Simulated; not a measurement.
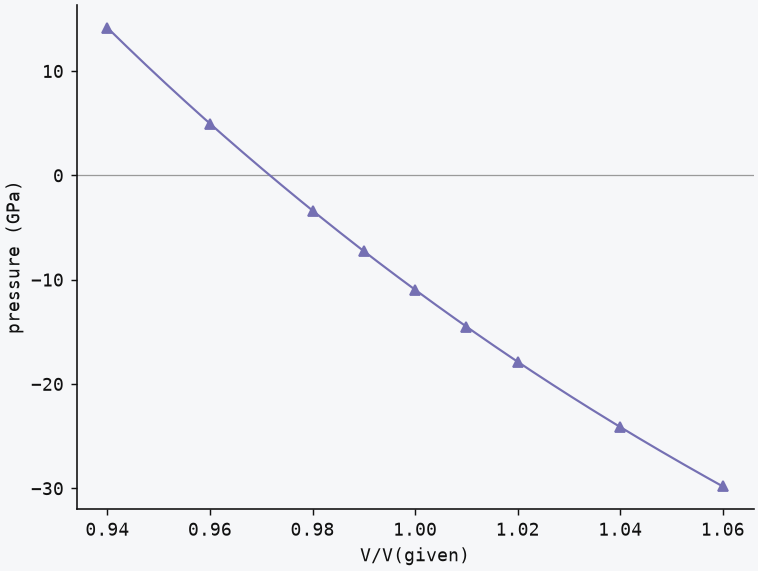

The picture above shows the pressure against V/V(given) for BN, space group F-43m (No. 216).

Cell as given: a = 2.556 Å, b = 2.556 Å, c = 2.556 Å, α = 60.00°, β = 60.00°, γ = 60.00°; 2 atoms.

Computed with an electronic-structure code: periodic Kohn-Sham DFT of a crystal at fixed atoms, scaled to the stated factor times the given cell; pressure positive in compression. Level: LDA.

- method: frozen-core PAW
- relativity: scalar
- k mesh: 11×11×11
- occupations: Fermi–Dirac
- smearing width: 0.02 eV
- wave cutoff: 420 eV
- PAW set: soft_2

V(given) is 5.91 Å³/atom.

Tabulate the plotted points.

| V/V(given) | pressure (GPa) |
| --- | --- |
| 0.94 | 14.2 |
| 0.96 | 5.0 |
| 0.98 | −3.4 |
| 0.99 | −7.3 |
| 1.00 | −11.0 |
| 1.01 | −14.5 |
| 1.02 | −17.9 |
| 1.04 | −24.1 |
| 1.06 | −29.8 |

Keep in mind: PAW files made with PBE.

Timing: 9 timed runs behind this (inputs of 2 atoms) took 1.1 to 17 s of wall time each (median 1.4 s), on one thread of Intel Xeon Platinum 8488C (Sapphire Rapids). The hosts were shared, and the program was a development build.
